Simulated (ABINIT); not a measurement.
## Geometry relaxation of MgI2 (part 4 of 4)

Continued. System: MgI2 (P-3m1, 3 atoms in the cell). Method: Kohn-Sham DFT of a periodic cell, LDA, JTH PAW LDA v2.0, no spin polarisation (ABINIT 10.8.3); cutoff 517.02 eV, 6×6×3 k-mesh, fermi-dirac of 0.05 eV. The structure derives from an entry of the Crystallography Open Database.

Geometry of the input (Å; fractional positions):
```
4.1400  0.0000  0.0000
-2.0700  3.5853  0.0000
0.0000  0.0000  6.8800
I  0.6667  0.3333  0.7500
I  0.3333  0.6667  0.2500
Mg 0.0000  0.0000  0.0000
```

What the program printed, continued:
```
 Cartesian coordinates (xcart) [bohr]
  3.85594342362818E+00  2.22622997365170E+00  9.47785761068329E+00
 -1.42698572352132E-16  4.45245994730340E+00  3.12608133051039E+00
  5.34156160829569E-27  3.21950402961600E-27 -5.85308012796760E-19
 Reduced coordinates (xred)
  6.66666666666667E-01  3.33333333333333E-01  7.51975843020521E-01
  3.33333333333333E-01  6.66666666666667E-01  2.48024156979479E-01
  9.33668150094787E-28  4.82056221762065E-28 -4.64384995458671E-20
 Cartesian forces (fcart) [Ha/bohr]; max,rms= 1.33836E-04 6.30907E-05 (free atoms)
 -1.16385059259194E-28 -1.34389890583477E-29 -1.33835579343240E-04
  9.31080474073550E-29 -5.37559562333909E-29  1.33835579343240E-04
  2.32770118518387E-29  6.71949452917387E-29 -0.00000000000000E+00
 Gradient of E wrt nuclear positions in reduced coordinates (gred)
  8.97548407718129E-28 -3.59019363087252E-28  1.68685547020148E-03
 -7.18038726174503E-28  7.18038726174503E-28 -1.68685547020148E-03
 -1.79509681543626E-28 -3.59019363087252E-28 -0.00000000000000E+00
 Scale of Primitive Cell (acell) [bohr]
  7.71188684725637E+00  7.71188684736030E+00  1.26039389411937E+01
 Real space primitive translations (rprimd) [bohr]
  7.71188684725637E+00  0.00000000000000E+00  0.00000000000000E+00
 -3.85594342362818E+00  6.67868992095510E+00  0.00000000000000E+00
  0.00000000000000E+00  0.00000000000000E+00  1.26039389411937E+01
 Unitary Cell Volume (ucvol) [Bohr^3]=  6.49169668426436E+02
 Angles (23,13,12)= [degrees]
  9.00000000000000E+01  9.00000000000000E+01  1.19999999999554E+02
 Lengths [Bohr]
  7.71188684725637E+00  7.71188684736030E+00  1.26039389411937E+01
 Stress tensor in cartesian coordinates (strten) [Ha/bohr^3]
 -1.09916775066499E-06  0.00000000000000E+00  0.00000000000000E+00
  0.00000000000000E+00 -1.09916810846211E-06  0.00000000000000E+00
  0.00000000000000E+00  0.00000000000000E+00 -1.75613447360619E-06
 Total energy (etotal) [Ha]= -8.71697817751022E+01

 Difference of energy with previous step (new-old):
           Absolute (Ha)=-4.04551E-06
           Relative     =-4.64095E-08

--- Iteration: ( 9/50) Internal Cycle: (1/1)
--------------------------------------------------------------------------------

---SELF-CONSISTENT-FIELD CONVERGENCE--------------------------------------------

--- !BeginCycle
iteration_state: {dtset: 1, itime: 9, icycle: 1, }
solver: {iscf: 17, nstep: 80, nline: 4, wfoptalg: 10, }
tolerances: {tolvrs: 1.00E-10, }
...

     iter   Etot(hartree)      deltaE(h)  residm     nres2
 ETOT  1  -87.169808186271    -8.717E+01 1.183E-06 2.333E-03
 ETOT  2  -87.169786760106     2.143E-05 1.569E-08 3.652E-04
 ETOT  3  -87.169783085905     3.674E-06 5.443E-08 7.749E-05
 ETOT  4  -87.169782312614     7.733E-07 7.001E-08 7.200E-06
 ETOT  5  -87.169782293363     1.925E-08 1.502E-09 6.069E-07
 ETOT  6  -87.169782292024     1.340E-09 2.005E-10 1.102E-07
 ETOT  7  -87.169782291869     1.551E-10 1.410E-10 9.973E-09
 ETOT  8  -87.169782291915    -4.628E-11 2.807E-11 4.458E-10
 ETOT  9  -87.169782291916    -8.384E-13 1.174E-11 3.179E-10
 ETOT 10  -87.169782291916    -8.527E-14 2.893E-12 8.187E-11

 At SCF step   10       nres2   =  8.19E-11 < tolvrs=  1.00E-10 =>converged.

 Cartesian components of stress tensor (hartree/bohr^3)
  sigma(1 1)= -1.23537069E-08  sigma(3 2)=  0.00000000E+00
  sigma(2 2)= -1.23540640E-08  sigma(3 1)=  0.00000000E+00
  sigma(3 3)= -1.96075857E-07  sigma(2 1)=  0.00000000E+00

--- !ResultsGS
iteration_state: {dtset: 1, itime: 9, icycle: 1, }
comment   : Summary of ground state results
lattice_vectors:
- [  7.7135270,   0.0000000,   0.0000000, ]
- [ -3.8567635,   6.6801103,   0.0000000, ]
- [  0.0000000,   0.0000000,  12.6111300, ]
lattice_lengths: [   7.71353,    7.71353,   12.61113, ]
lattice_angles: [ 90.000,  90.000, 120.000, ] # degrees, (23, 13, 12)
lattice_volume:   6.4981635E+02
convergence: {deltae: -8.527E-14, res2:  8.187E-11, residm:  2.893E-12, diffor: null, }
etotal    :  -8.71697823E+01
entropy   :   0.00000000E+00
fermie    :  -6.01483167E-02
cartesian_stress_tensor: # hartree/bohr^3
- [ -1.23537069E-08,   0.00000000E+00,   0.00000000E+00, ]
- [  0.00000000E+00,  -1.23540640E-08,   0.00000000E+00, ]
- [  0.00000000E+00,   0.00000000E+00,  -1.96075857E-07, ]
pressure_GPa:   2.1652E-03
xred      :
- [  6.6667E-01,   3.3333E-01,   7.5197E-01,  I]
- [  3.3333E-01,   6.6667E-01,   2.4803E-01,  I]
- [  1.0098E-27,   5.2625E-28,  -4.6340E-20, Mg]
cartesian_forces: # hartree/bohr
- [ -4.65441250E-29,   8.06167893E-29,  -1.14796866E-05, ]
- [  2.32720625E-29,  -2.01541973E-28,   1.14796866E-05, ]
- [  2.32720625E-29,   1.20925184E-28,  -0.00000000E+00, ]
force_length_stats: {min:   1.23144180E-28, max:   1.14796866E-05, mean:   7.65312440E-06, }
...

 Integrated electronic density in atomic spheres:
 ------------------------------------------------
 Atom  Sphere_radius  Integrated_density
    1        2.30022          4.03986655
    2        2.30022          4.03986655
    3        1.90158          8.18707752

---OUTPUT-----------------------------------------------------------------------

 Cartesian coordinates (xcart) [bohr]
  3.85676347928721E+00  2.22670343300720E+00  9.48313559666303E+00
 -1.42728920507936E-16  4.45340686601440E+00  3.12799435913850E+00
  5.75947402188254E-27  3.51543294418830E-27 -5.84404869612475E-19
 Reduced coordinates (xred)
  6.66666666666667E-01  3.33333333333333E-01  7.51965575638247E-01
  3.33333333333333E-01  6.66666666666667E-01  2.48034424361753E-01
  1.00979878858566E-27  5.26253727382794E-28 -4.63404049962731E-20
 Cartesian forces (fcart) [Ha/bohr]; max,rms= 1.14797E-05 5.41158E-06 (free atoms)
 -4.65441250176954E-29  8.06167893230375E-29 -1.14796866055561E-05
  2.32720625088477E-29 -2.01541973307594E-28  1.14796866055561E-05
  2.32720625088477E-29  1.20925183984556E-28 -0.00000000000000E+00
 Gradient of E wrt nuclear positions in reduced coordinates (gred)
  3.59019363087252E-28 -7.18038726174503E-28  1.44771819634543E-04
 -1.79509681543626E-28  1.43607745234901E-27 -1.44771819634543E-04
 -1.79509681543626E-28 -7.18038726174503E-28 -0.00000000000000E+00
 Scale of Primitive Cell (acell) [bohr]
  7.71352695857442E+00  7.71352695867837E+00  1.26111299558015E+01
 Real space primitive translations (rprimd) [bohr]
  7.71352695857442E+00  0.00000000000000E+00  0.00000000000000E+00
 -3.85676347928721E+00  6.68011029902160E+00  0.00000000000000E+00
  0.00000000000000E+00  0.00000000000000E+00  1.26111299558015E+01
 Unitary Cell Volume (ucvol) [Bohr^3]=  6.49816352639342E+02
 Angles (23,13,12)= [degrees]
  9.00000000000000E+01  9.00000000000000E+01  1.19999999999554E+02
 Lengths [Bohr]
  7.71352695857442E+00  7.71352695867837E+00  1.26111299558015E+01
 Stress tensor in cartesian coordinates (strten) [Ha/bohr^3]
 -1.23537068942581E-08  0.00000000000000E+00  0.00000000000000E+00
  0.00000000000000E+00 -1.23540640269842E-08  0.00000000000000E+00
  0.00000000000000E+00  0.00000000000000E+00 -1.96075856965724E-07
 Total energy (etotal) [Ha]= -8.71697822919157E+01

 Difference of energy with previous step (new-old):
           Absolute (Ha)=-5.16813E-07
           Relative     =-5.92881E-09

 At Broyd/MD step   9, gradients are converged :
  max grad (force/stress) = 1.9608E-05 < tolmxf= 2.0000E-05 ha/bohr (free atoms)

================================================================================

 ----iterations are completed or convergence reached----

 Mean square residual over all n,k,spin=   18.649E-15; max=  28.934E-13
 reduced coordinates (array xred) for    3 atoms
       0.666666666667      0.333333333333      0.751965575638
       0.333333333333      0.666666666667      0.248034424362
       0.000000000000      0.000000000000     -0.000000000000
 rms dE/dt=  6.8246E-05; max dE/dt=  1.4477E-04; dE/dt below (all hartree)
    1       0.000000000000      0.000000000000      0.000144771820
    2       0.000000000000      0.000000000000     -0.000144771820
    3       0.000000000000      0.000000000000      0.000000000000

 cartesian coordinates (angstrom) at end:
    1      2.04091133969718     1.17832071138750     5.01825924225265
    2     -0.00000000000000     2.35664142277500     1.65526332956628
    3      0.00000000000000     0.00000000000000    -0.00000000000000

 cartesian forces (hartree/bohr) at end:
    1     -0.00000000000000     0.00000000000000    -0.00001147968661
    2      0.00000000000000    -0.00000000000000     0.00001147968661
    3      0.00000000000000     0.00000000000000    -0.00000000000000
 frms,max,avg= 5.4115762E-06 1.1479687E-05   0.000E+00  0.000E+00  0.000E+00 h/b

 cartesian forces (eV/Angstrom) at end:
    1     -0.00000000000000     0.00000000000000    -0.00059030921964
    2      0.00000000000000    -0.00000000000000     0.00059030921964
    3      0.00000000000000     0.00000000000000    -0.00000000000000
 frms,max,avg= 2.7827443E-04 5.9030922E-04   0.000E+00  0.000E+00  0.000E+00 e/A
 length scales=  7.713526958574  7.713526958678 12.611129955802 bohr
              =  4.081822679394  4.081822679449  6.673522571819 angstroms
 Fermi (or HOMO) energy (hartree) =  -0.06015   Average Vxc (hartree)=  -0.32460
 Eigenvalues (hartree) for nkpt=  17  k points:
 kpt#   1, nband= 16, wtk=  0.00926, kpt=  0.0000  0.0000  0.0000 (reduced coord)
  -2.86064   -1.66313   -1.66313   -1.66306   -0.58197   -0.55168   -0.26916   -0.14383
  -0.14383   -0.12776   -0.12776   -0.12318    0.00752    0.04417    0.12302    0.12302
      occupation numbers for kpt#   1
   2.00000    2.00000    2.00000    2.00000    2.00000    2.00000    2.00000    2.00000
   2.00000    2.00000    2.00000    2.00000    0.00000    0.00000    0.00000    0.00000
 prteigrs : prtvol=0 or 1, do not print more k-points.

--- !EnergyTerms
iteration_state     : {dtset: 1, itime: 9, icycle: 1, }
comment             : Components of total free energy in Hartree
kinetic             :  1.04614588536278E+01
hartree             :  2.39247667249946E+01
xc                  : -9.79353270948527E+00
Ewald energy        : -4.19359042817348E+01
psp_core            :  6.45751005312107E+00
local_psp           : -6.52655826849535E+01
PAW spherical_terms : -1.10184970706157E+01
internal            : -8.71697811150458E+01
'-kT*entropy'       :  1.87990621797807E-15
total_energy        : -8.71697811150458E+01
total_energy_eV     : -2.37201058289913E+03
...

--- !EnergyTermsDC
iteration_state     : {dtset: 1, itime: 9, icycle: 1, }
comment             : '"Double-counting" decomposition of free energy'
band_energy         : -2.02097526562694E+01
Ewald energy        : -4.19359042817348E+01
psp_core            :  6.45751005312107E+00
xc_dc               : -2.44488284356660E+01
PAW spherical_terms : -7.03280697136661E+00
internal            : -8.71697822919157E+01
'-kT*entropy'       :  1.87990621797807E-15
total_energy_dc     : -8.71697822919157E+01
total_energy_dc_eV  : -2.37201061492339E+03
...

--- !EnergyTermsWithPAWCore
iteration_state     : {dtset: 1, itime: 9, icycle: 1, }
comment             : 'Components of total free energy, including PAW core contributions'
Total energy        : -1.44210114500641E+04
Total energy DC     : -1.44210114512409E+04
Total energy (eV)   : -3.92415712625408E+05
Total energy DC (eV): -3.92415712657432E+05
...

 rms coord change=  9.2658E-04   atom, delta coord (reduced):
     1        0.000000000000      0.000000000000      0.001965575638
     2        0.000000000000      0.000000000000     -0.001965575638
     3        0.000000000000      0.000000000000     -0.000000000000

 Cartesian components of stress tensor (hartree/bohr^3)
  sigma(1 1)= -1.23537069E-08  sigma(3 2)=  0.00000000E+00
  sigma(2 2)= -1.23540640E-08  sigma(3 1)=  0.00000000E+00
  sigma(3 3)= -1.96075857E-07  sigma(2 1)=  0.00000000E+00

-Cartesian components of stress tensor (GPa)         [Pressure=  2.1652E-03 GPa]
- sigma(1 1)= -3.63458605E-04  sigma(3 2)=  0.00000000E+00
- sigma(2 2)= -3.63469112E-04  sigma(3 1)=  0.00000000E+00
- sigma(3 3)= -5.76875088E-03  sigma(2 1)=  0.00000000E+00

== END DATASET(S) ==============================================================
================================================================================

 -outvars: echo values of variables after computation  --------
            acell      7.7135269586E+00  7.7135269587E+00  1.2611129956E+01 Bohr
           etotal     -8.7169782292E+01
            fcart     -4.6544125018E-29  8.0616789323E-29 -1.1479686606E-05
                       2.3272062509E-29 -2.0154197331E-28  1.1479686606E-05
                       2.3272062509E-29  1.2092518398E-28 -0.0000000000E+00
            rprim      1.0000000000E+00  0.0000000000E+00  0.0000000000E+00
                      -4.9999999999E-01  8.6602540379E-01  0.0000000000E+00
                       0.0000000000E+00  0.0000000000E+00  1.0000000000E+00
           strten     -1.2353706894E-08 -1.2354064027E-08 -1.9607585697E-07
                       0.0000000000E+00  0.0000000000E+00  0.0000000000E+00
           xangst      2.0409113397E+00  1.1783207114E+00  5.0182592423E+00
                      -7.5528892018E-17  2.3566414228E+00  1.6552633296E+00
                       3.0477823971E-27  1.8602869993E-27 -3.0925373873E-19
             xred      6.6666666667E-01  3.3333333333E-01  7.5196557564E-01
                       3.3333333333E-01  6.6666666667E-01  2.4803442436E-01
                       1.0097987886E-27  5.2625372738E-28 -4.6340404996E-20
 Calculation completed.
```

Trajectory as extended XYZ (Å, eV, eV/Å), 9 frames, from step=0 to step=8:
```
3
Lattice="4.1400 0.0000 0.0000 -2.0700 3.5853 0.0000 0.0000 0.0000 6.8800" Properties=species:S:1:pos:R:3:forces:R:3 step=0 energy=-2371.96590
I     2.0700    1.1951    5.1600    0.0000   0.0000   0.3713
I     0.0000    2.3902    1.7200    0.0000   0.0000  -0.3713
Mg    0.0000    0.0000    0.0000    0.0000   0.0000   0.0000
3
Lattice="4.1325 0.0000 0.0000 -2.0663 3.5789 0.0000 0.0000 0.0000 6.8634" Properties=species:S:1:pos:R:3:forces:R:3 step=1 energy=-2371.97586
I     2.0663    1.1930    5.1514    0.0000   0.0000   0.3281
I     0.0000    2.3859    1.7120    0.0000   0.0000  -0.3281
Mg    0.0000    0.0000    0.0000    0.0000   0.0000   0.0000
3
Lattice="4.0742 0.0000 0.0000 -2.0371 3.5283 0.0000 0.0000 0.0000 6.7337" Properties=species:S:1:pos:R:3:forces:R:3 step=2 energy=-2372.00956
I     2.0371    1.1761    5.0831    0.0000   0.0000  -0.0564
I     0.0000    2.3522    1.6507    0.0000   0.0000   0.0564
Mg    0.0000    0.0000    0.0000    0.0000   0.0000   0.0000
3
Lattice="4.0795 0.0000 0.0000 -2.0398 3.5330 0.0000 0.0000 0.0000 6.7448" Properties=species:S:1:pos:R:3:forces:R:3 step=3 energy=-2372.00989
I     2.0398    1.1777    5.0885    0.0000   0.0000  -0.0173
I     0.0000    2.3553    1.6562    0.0000   0.0000   0.0173
Mg    0.0000    0.0000    0.0000    0.0000   0.0000   0.0000
3
Lattice="4.0794 0.0000 0.0000 -2.0397 3.5328 0.0000 0.0000 0.0000 6.7437" Properties=species:S:1:pos:R:3:forces:R:3 step=4 energy=-2372.00991
I     2.0397    1.1776    5.0876    0.0000   0.0000  -0.0182
I     0.0000    2.3552    1.6561    0.0000   0.0000   0.0182
Mg    0.0000    0.0000    0.0000    0.0000   0.0000   0.0000
3
Lattice="4.0778 0.0000 0.0000 -2.0389 3.5315 0.0000 0.0000 0.0000 6.7084" Properties=species:S:1:pos:R:3:forces:R:3 step=5 energy=-2372.01029
I     2.0389    1.1772    5.0553    0.0000   0.0000  -0.0298
I     0.0000    2.3543    1.6530    0.0000   0.0000   0.0298
Mg    0.0000    0.0000    0.0000    0.0000   0.0000   0.0000
3
Lattice="4.0787 0.0000 0.0000 -2.0393 3.5322 0.0000 0.0000 0.0000 6.6835" Properties=species:S:1:pos:R:3:forces:R:3 step=6 energy=-2372.01049
I     2.0393    1.1774    5.0308    0.0000   0.0000  -0.0239
I     0.0000    2.3548    1.6527    0.0000   0.0000   0.0239
Mg    0.0000    0.0000    0.0000    0.0000   0.0000   0.0000
3
Lattice="4.0810 0.0000 0.0000 -2.0405 3.5342 0.0000 0.0000 0.0000 6.6697" Properties=species:S:1:pos:R:3:forces:R:3 step=7 energy=-2372.01060
I     2.0405    1.1781    5.0155    0.0000   0.0000  -0.0069
I     0.0000    2.3561    1.6543    0.0000   0.0000   0.0069
Mg    0.0000    0.0000    0.0000    0.0000   0.0000   0.0000
3
Lattice="4.0818 0.0000 0.0000 -2.0409 3.5350 0.0000 0.0000 0.0000 6.6735" Properties=species:S:1:pos:R:3:forces:R:3 step=8 energy=-2372.01062
I     2.0409    1.1783    5.0183    0.0000   0.0000  -0.0006
I     0.0000    2.3566    1.6553    0.0000   0.0000   0.0006
Mg    0.0000    0.0000    0.0000    0.0000   0.0000   0.0000
```

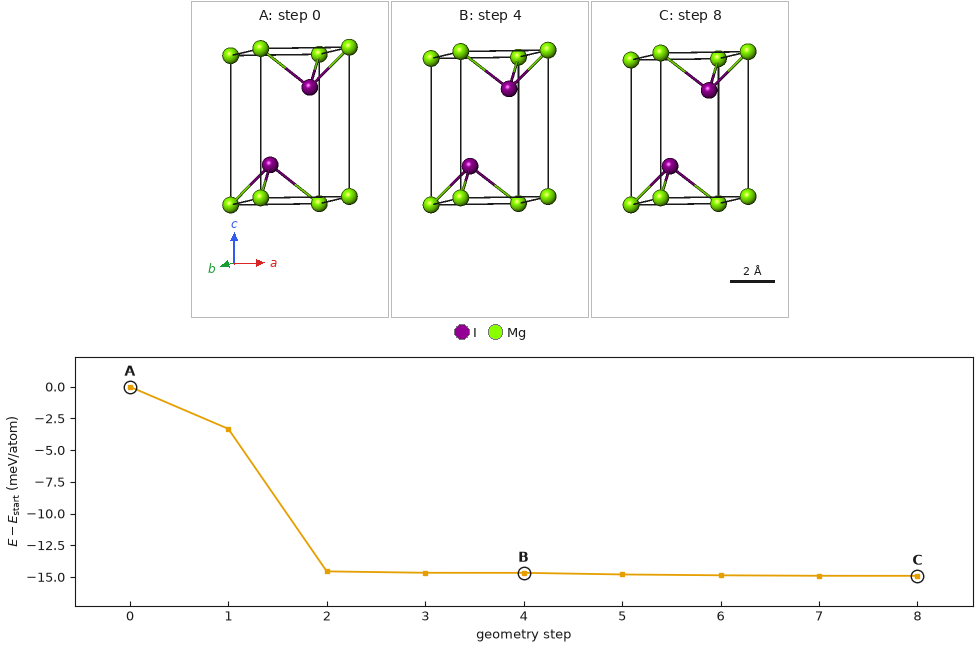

**Figure 1.** Frames of the relaxation (ball-and-stick view of the cell of the calculation, seen at an oblique angle) above the curves, on which the letters mark them (steps are counted from 0).

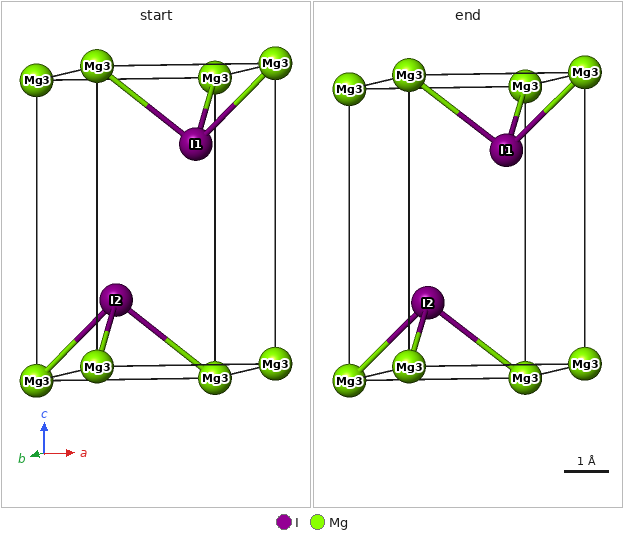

**Figure 2.** Before (left) and after (right) the relaxation, at one scale (ball-and-stick view of the cell of the calculation, seen at an oblique angle). The largest moves relative to the cell, 0.013 Å, are those of I1 and I2. Mg stays in place. The volume changes by −5.7 %, with a = b 4.140 → 4.082 Å (−1.4 %), c 6.880 → 6.674 Å (−3.0 %). Among the contacts that change: I1–Mg3 2.945 → 2.880 Å. The space group stays P-3m1 (No. 164). The energy falls by 14.9 meV per atom in 8 geometry steps. Largest force component: 0.37 eV/Å at the start, 0.00059 eV/Å at the end. (Atoms are counted from 1 in the order of the input.)

Results in brief:

| quantity | value |
| --- | --- |
| outcome | converged |
| space group (tolerance 0.01 Å) | P-3m1 (164) |
| electrons treated | 24 |
| free energy | −2372.0106 eV |
| Fermi energy | −1.637 eV |
| gap on the k-point mesh | 3.31 eV |
| pressure | 0.00 GPa |
| final volume | 96.29 Å³ |
| largest force (length of the vector) at the end | 0.001 eV/Å |
| final cell | a = 4.082 Å, b = 4.082 Å, c = 6.674 Å, α = 90.00°, β = 90.00°, γ = 120.00° |
| wall time | 4.3 min |
| peak memory | 0.13 GiB |

Hardware: one thread of Arm Neoverse V1. The host was shared with other jobs.
